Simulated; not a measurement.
# Run report: Al₇In₈NiSb₁₆ (charge +1), single-point calculation (part 2 of 2)

The same run, continued: Al₇In₈NiSb₁₆ (defect cell, 32 atoms in the cell, total charge +1); DFT, PBE, plane waves, PAW, spin-polarised; cutoff 420 eV, 2×2×2 k-mesh, Gaussian smearing of 0.02 eV, collinear spins. The structure derives from a Materials Project entry.

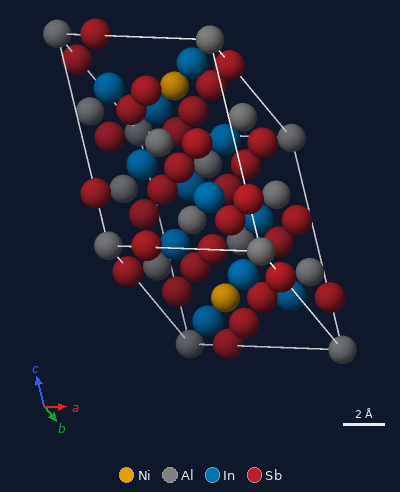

Fig. 1: The structure as given in the input (spheres-only view of the cell of the calculation, seen at an oblique angle). An atom can appear more than once, as a periodic image.

What the program printed, continued:
```
  k-point 0 ↑: bands = ["-97.0162", "-57.5046", "-57.5022", "-57.2540", "-22.2589", "-22.2571", "-22.2556", "-22.2544", "-22.2536", "-22.2529", "-22.2520", "-22.2512", "-22.2320", "-22.2306", "-22.2289", "-22.2284", "-22.2231", "-22.2230", "-22.2226", "-22.2222", "-22.2207", "-22.2201", "-22.2198", "-22.2187", "-22.0950", "-22.0949", "-22.0943", "-22.0941", "-22.0937", "-22.0935", "-22.0933", "-22.0928", "-22.0875", "-22.0872", "-22.0868", "-22.0866", "-22.0863", "-22.0862", "-22.0860", "-22.0855",
      "-22.0758", "-22.0756", "-22.0752", "-22.0750", "-22.0746", "-22.0744", "-22.0743", "-22.0741", "-22.0726", "-22.0725", "-22.0720", "-22.0717", "-22.0715", "-22.0713", "-22.0711", "-22.0705", "-22.0660", "-22.0644", "-22.0637", "-22.0635", "-22.0577", "-22.0575", "-22.0574", "-22.0573", "-22.0570", "-22.0568", "-22.0564", "-22.0561", "-22.0559", "-22.0558", "-22.0557", "-22.0555", "-22.0551", "-22.0548", "-22.0547", "-22.0542", "-22.0539", "-22.0537", "-22.0532", "-22.0527",
      "-22.0525", "-22.0523", "-22.0518", "-22.0514", "-8.1056", "-8.1054", "-8.1048", "-8.1047", "-8.0987", "-8.0986", "-8.0985", "-8.0984", "-8.0860", "-8.0858", "-8.0850", "-8.0849", "-8.0729", "-8.0728", "-8.0693", "-8.0692", "-8.0578", "-8.0578", "-8.0572", "-8.0571", "-8.0520", "-8.0519", "-8.0486", "-8.0484", "-8.0237", "-8.0236", "-8.0227", "-8.0226", "-8.0157", "-8.0156", "-8.0149", "-8.0146", "-8.0091", "-8.0089", "-8.0081", "-8.0080",
      "-8.0041", "-8.0041", "-8.0036", "-8.0033", "-3.6074", "-3.5941", "-3.5932", "-3.5897", "-2.6808", "-2.6803", "-2.6609", "-2.6575", "-2.6512", "-2.6461", "-2.6331", "-2.6328", "-2.6142", "-2.6117", "-2.6111", "-2.6014", "1.1431", "1.1453", "1.1514", "1.1951", "1.2063", "1.2454", "1.2469", "1.2641", "1.3280", "1.3291", "1.3655", "1.8628", "2.8424", "2.8778", "2.8792", "3.2768", "3.5503", "3.6569", "3.6689", "3.6701",
      "3.6895", "3.8322", "3.8400", "3.8407", "3.8699", "3.8874", "3.9007", "3.9016", "4.0218", "4.2136", "4.2156", "4.4277", "4.4698", "4.6570", "4.6743", "4.6750", "4.7380", "4.8335", "4.8340", "4.8466", "4.9652", "4.9678", "5.0769", "5.0797", "5.0824", "5.7992", "5.8011", "5.8284", "5.8582", "5.9421", "6.2326", "6.2364", "6.3757", "7.4638", "7.4651", "7.5204", "7.6281", "7.9106", "7.9631", "7.9638",
      "7.9816", "8.2162", "8.2172", "8.2546", "8.3342", "8.4013", "8.4588", "8.4598", "8.6481", "9.8997", "9.9009", "9.9635", "9.9720", "10.0289", "10.0635", "10.0670", "10.0684", "10.0950", "10.1471", "10.1491", "10.1677", "10.2331", "10.2347", "10.2976", "10.3398", "10.4162", "10.4712", "10.4730", "10.8688", "10.9464", "10.9474"]
  k-point 1 ↑: bands = ["-97.0162", "-57.5046", "-57.5022", "-57.2540", "-22.2589", "-22.2571", "-22.2556", "-22.2544", "-22.2536", "-22.2529", "-22.2520", "-22.2512", "-22.2320", "-22.2306", "-22.2289", "-22.2284", "-22.2231", "-22.2231", "-22.2226", "-22.2222", "-22.2207", "-22.2201", "-22.2198", "-22.2187", "-22.0951", "-22.0947", "-22.0942", "-22.0942", "-22.0937", "-22.0935", "-22.0933", "-22.0928", "-22.0875", "-22.0872", "-22.0868", "-22.0866", "-22.0863", "-22.0862", "-22.0860", "-22.0855",
      "-22.0758", "-22.0756", "-22.0752", "-22.0750", "-22.0746", "-22.0744", "-22.0743", "-22.0741", "-22.0726", "-22.0725", "-22.0720", "-22.0717", "-22.0715", "-22.0713", "-22.0711", "-22.0705", "-22.0660", "-22.0644", "-22.0637", "-22.0635", "-22.0577", "-22.0575", "-22.0574", "-22.0573", "-22.0570", "-22.0568", "-22.0565", "-22.0560", "-22.0560", "-22.0557", "-22.0557", "-22.0554", "-22.0551", "-22.0548", "-22.0547", "-22.0542", "-22.0538", "-22.0536", "-22.0535", "-22.0530",
      "-22.0523", "-22.0520", "-22.0519", "-22.0515", "-8.1088", "-8.1078", "-8.1019", "-8.1010", "-8.0991", "-8.0989", "-8.0961", "-8.0956", "-8.0919", "-8.0912", "-8.0794", "-8.0790", "-8.0783", "-8.0780", "-8.0643", "-8.0639", "-8.0597", "-8.0593", "-8.0575", "-8.0572", "-8.0559", "-8.0557", "-8.0455", "-8.0453", "-8.0251", "-8.0249", "-8.0192", "-8.0191", "-8.0189", "-8.0188", "-8.0138", "-8.0136", "-8.0105", "-8.0095", "-8.0061", "-8.0061",
      "-8.0053", "-8.0053", "-8.0037", "-8.0030", "-3.9145", "-3.3580", "-3.2861", "-3.2841", "-3.2094", "-2.9435", "-2.9345", "-2.8523", "-2.8376", "-2.7395", "-2.5307", "-2.5047", "-2.5013", "-2.4852", "-2.3212", "-2.3134", "0.8871", "0.9299", "1.1159", "1.1703", "1.1789", "1.1947", "1.1967", "1.2793", "1.4824", "1.4838", "1.8090", "2.1381", "2.4102", "2.5567", "2.9525", "3.2846", "3.3785", "3.4143", "3.4630", "3.7354",
      "3.7367", "3.8599", "3.8795", "3.9816", "4.0044", "4.0389", "4.0874", "4.2970", "4.3671", "4.4366", "4.4382", "4.4669", "4.5186", "4.5312", "4.5594", "4.5690", "4.6394", "4.6655", "4.6742", "4.8011", "4.8466", "4.9953", "5.0905", "5.3309", "5.4000", "5.4206", "5.4613", "5.5374", "5.6209", "5.6591", "5.8139", "6.1228", "6.2914", "7.5851", "7.8366", "7.8489", "8.0540", "8.1797", "8.1928", "8.2662",
      "8.5213", "8.5985", "8.6128", "8.6605", "8.6784", "8.7514", "8.9024", "8.9101", "8.9623", "8.9987", "9.0237", "9.1086", "9.1656", "9.2219", "9.3161", "9.4825", "9.6631", "9.8494", "9.8523", "10.1544", "10.2074", "10.2761", "10.3226", "10.3330", "10.3656", "10.5286", "10.5730", "10.5881", "10.5929", "10.6743", "10.7119"]
  k-point 2 ↑: bands = ["-97.0162", "-57.5046", "-57.5022", "-57.2540", "-22.2589", "-22.2571", "-22.2556", "-22.2544", "-22.2536", "-22.2529", "-22.2520", "-22.2512", "-22.2320", "-22.2306", "-22.2289", "-22.2284", "-22.2231", "-22.2231", "-22.2226", "-22.2222", "-22.2207", "-22.2201", "-22.2198", "-22.2187", "-22.0951", "-22.0947", "-22.0943", "-22.0941", "-22.0937", "-22.0936", "-22.0933", "-22.0928", "-22.0875", "-22.0872", "-22.0868", "-22.0866", "-22.0863", "-22.0862", "-22.0860", "-22.0855",
      "-22.0758", "-22.0756", "-22.0752", "-22.0750", "-22.0746", "-22.0744", "-22.0743", "-22.0741", "-22.0726", "-22.0725", "-22.0720", "-22.0717", "-22.0715", "-22.0713", "-22.0711", "-22.0705", "-22.0660", "-22.0644", "-22.0637", "-22.0635", "-22.0578", "-22.0575", "-22.0574", "-22.0573", "-22.0570", "-22.0568", "-22.0565", "-22.0561", "-22.0559", "-22.0558", "-22.0557", "-22.0555", "-22.0551", "-22.0548", "-22.0548", "-22.0542", "-22.0538", "-22.0536", "-22.0535", "-22.0530",
      "-22.0523", "-22.0520", "-22.0519", "-22.0515", "-8.1088", "-8.1077", "-8.1018", "-8.1011", "-8.0993", "-8.0988", "-8.0961", "-8.0956", "-8.0919", "-8.0911", "-8.0794", "-8.0791", "-8.0783", "-8.0780", "-8.0643", "-8.0638", "-8.0597", "-8.0593", "-8.0575", "-8.0572", "-8.0560", "-8.0555", "-8.0455", "-8.0452", "-8.0252", "-8.0248", "-8.0194", "-8.0191", "-8.0189", "-8.0186", "-8.0139", "-8.0135", "-8.0105", "-8.0095", "-8.0062", "-8.0061",
      "-8.0053", "-8.0052", "-8.0037", "-8.0030", "-3.9145", "-3.3582", "-3.2860", "-3.2840", "-3.2094", "-2.9435", "-2.9346", "-2.8524", "-2.8375", "-2.7395", "-2.5309", "-2.5046", "-2.5011", "-2.4853", "-2.3211", "-2.3135", "0.8870", "0.9298", "1.1159", "1.1703", "1.1791", "1.1944", "1.1967", "1.2791", "1.4825", "1.4842", "1.8091", "2.1381", "2.4101", "2.5563", "2.9527", "3.2844", "3.3788", "3.4143", "3.4630", "3.7357",
      "3.7367", "3.8595", "3.8794", "3.9816", "4.0044", "4.0386", "4.0874", "4.2976", "4.3669", "4.4371", "4.4378", "4.4668", "4.5184", "4.5320", "4.5588", "4.5690", "4.6395", "4.6658", "4.6743", "4.8014", "4.8464", "4.9954", "5.0903", "5.3308", "5.3999", "5.4200", "5.4617", "5.5379", "5.6208", "5.6586", "5.8139", "6.1230", "6.2915", "7.5851", "7.8367", "7.8488", "8.0539", "8.1796", "8.1928", "8.2660",
      "8.5210", "8.5988", "8.6127", "8.6611", "8.6791", "8.7516", "8.9019", "8.9097", "8.9622", "8.9984", "9.0236", "9.1083", "9.1659", "9.2226", "9.3162", "9.4824", "9.6633", "9.8496", "9.8521", "10.1543", "10.2076", "10.2769", "10.3226", "10.3329", "10.3660", "10.5284", "10.5727", "10.5880", "10.5927", "10.6741", "10.7112"]
  k-point 3 ↓: bands = ["-96.6234", "-57.1185", "-57.1164", "-56.8760", "-22.2528", "-22.2511", "-22.2497", "-22.2479", "-22.2475", "-22.2463", "-22.2454", "-22.2447", "-22.2268", "-22.2253", "-22.2233", "-22.2228", "-22.2156", "-22.2154", "-22.2152", "-22.2145", "-22.2126", "-22.2124", "-22.2121", "-22.2106", "-22.0927", "-22.0925", "-22.0919", "-22.0917", "-22.0913", "-22.0912", "-22.0909", "-22.0903", "-22.0851", "-22.0847", "-22.0843", "-22.0842", "-22.0838", "-22.0838", "-22.0835", "-22.0830",
      "-22.0738", "-22.0732", "-22.0731", "-22.0727", "-22.0723", "-22.0722", "-22.0720", "-22.0715", "-22.0708", "-22.0707", "-22.0702", "-22.0698", "-22.0697", "-22.0695", "-22.0692", "-22.0686", "-22.0637", "-22.0621", "-22.0612", "-22.0611", "-22.0563", "-22.0560", "-22.0558", "-22.0556", "-22.0552", "-22.0548", "-22.0547", "-22.0545", "-22.0542", "-22.0541", "-22.0537", "-22.0535", "-22.0533", "-22.0530", "-22.0527", "-22.0527", "-22.0525", "-22.0523", "-22.0519", "-22.0518",
      "-22.0516", "-22.0514", "-22.0509", "-22.0505", "-8.1113", "-8.0996", "-8.0994", "-8.0981", "-8.0974", "-8.0972", "-8.0932", "-8.0932", "-8.0930", "-8.0778", "-8.0777", "-8.0765", "-8.0765", "-8.0752", "-8.0736", "-8.0581", "-8.0557", "-8.0556", "-8.0555", "-8.0537", "-8.0536", "-8.0528", "-8.0517", "-8.0370", "-8.0254", "-8.0181", "-8.0173", "-8.0171", "-8.0168", "-8.0167", "-8.0161", "-8.0100", "-8.0096", "-8.0057", "-8.0050", "-8.0050",
      "-8.0044", "-8.0034", "-8.0033", "-8.0006", "-3.8987", "-3.2699", "-3.2692", "-3.2683", "-3.2668", "-2.9107", "-2.9099", "-2.8511", "-2.8286", "-2.7118", "-2.4876", "-2.4836", "-2.4834", "-2.4725", "-2.3035", "-2.3034", "0.9030", "0.9872", "1.1667", "1.1679", "1.1929", "1.2059", "1.2310", "1.2330", "1.4563", "1.4892", "1.7625", "2.4201", "2.4203", "2.4667", "2.9062", "3.3656", "3.4172", "3.4690", "3.4698", "3.8035",
      "3.8727", "4.0313", "4.0317", "4.0828", "4.1620", "4.1634", "4.2008", "4.2789", "4.3629", "4.3644", "4.4435", "4.4442", "4.4950", "4.5566", "4.5948", "4.5951", "4.6565", "4.7232", "4.8514", "4.8758", "4.8770", "4.8921", "5.2492", "5.3415", "5.3419", "5.3748", "5.5413", "5.5423", "5.7006", "5.8368", "6.1675", "6.2392", "6.2401", "7.6350", "7.9657", "8.0225", "8.0519", "8.0529", "8.2225", "8.2261",
      "8.5471", "8.5704", "8.5707", "8.6416", "8.6419", "8.6534", "8.6739", "9.0098", "9.0603", "9.1224", "9.1836", "9.1859", "9.1872", "9.3325", "9.4051", "9.4057", "9.8132", "10.0014", "10.0840", "10.1487", "10.1504", "10.2734", "10.2761", "10.3445", "10.3713", "10.3720", "10.4135", "10.4513", "10.5477", "10.5505", "10.6493"]
```

Results in brief:

| quantity | value |
| --- | --- |
| outcome | converged |
| electrons treated | 382 |
| free energy | −158145.8784 eV |
| Fermi energy | 6.138 eV |
| gap on the k-point mesh | none (metallic) |
| net moment of the cell | 0.99 μB |
| integrated absolute moment | 1.00 μB |
| largest force (length of the vector) | 0.018 eV/Å |
| hardware | 4 threads of Arm Neoverse V1, 24 GiB of memory available, shared host |
| wall time | 2.9 min (CPU time 11 min) |
| peak memory | 4.8 GiB |

Remarks:

Settings noted for this run: scf.mixing.preconditioner set to kerker_dos; scf.initial_density.chi_scale set to 0.1. The cell is charged and computed with a neutralising background, so its energy and pressure depend on the cell and aren't those of a real crystal.
